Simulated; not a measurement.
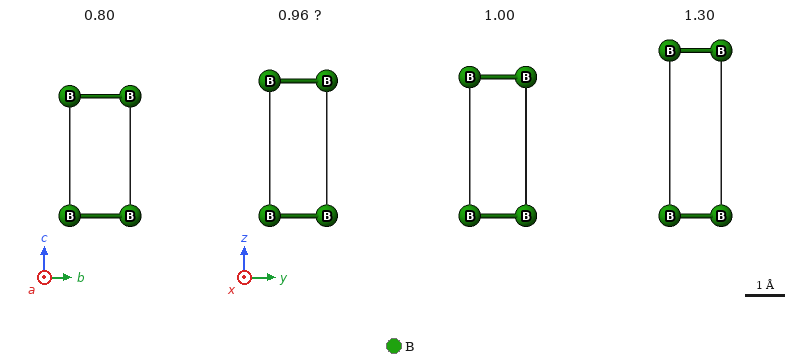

Energy scan for crystalline B (P6/mmm), in which the ratio of the cell's length along z to its lengths across, counted as 1 for the reference, is changed at fixed volume (a c/a path), with the atoms kept at their fractional coordinates. x, y and z are the Cartesian axes of the input. The picture is a ball-and-stick view of the cell of the calculation, seen along the a axis.

Theory: DFT LDA, scalar-relativistic, plane waves, PAW. (plane-wave cutoff 420 eV; k-point mesh 36 × 36 × 14; occupations gaussian; smearing width 0.15 eV; no spin polarisation). Energies (free energies at the smearing named) are counted from the cell as listed in its source, which wasn't relaxed.

| axial ratio over its reference value | ΔE (meV/atom) |
| --- | --- |
| 0.80 | 265 |
| 0.85 | 151 |
| 0.92 | 44 |
| 0.96 | ? |
| 1.00 | 0 |
| 1.05 | 10 |
| 1.10 | 44 |
| 1.20 | 180 |
| 1.30 | 393 |

Q: Estimate the missing energy from the other rows, and compare with the calculation.

A: A straight line between the two neighbours gives 22 meV/atom. A cubic through the four nearest rows (0.85, 0.92, 1.00, 1.05) gives, with Lagrange weights, (−0.0686)(151) + (0.5440)(44) + (0.6600)(0) + (−0.1354)(10) = 12 meV/atom. The calculation gives 13 meV/atom, so the cubic is 1 meV/atom too low and the straight line 9 meV/atom too high, as the curve bends upwards here.

The whole profile:

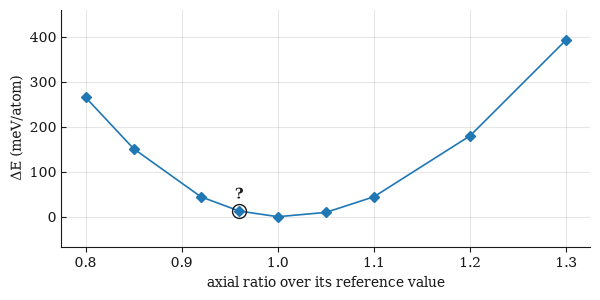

Run times: 9 of the runs behind this (LDA single point) took 4.8 to 7.5 s of wall time each (median 5 s), on one thread (processor not recorded). The program was a development build.
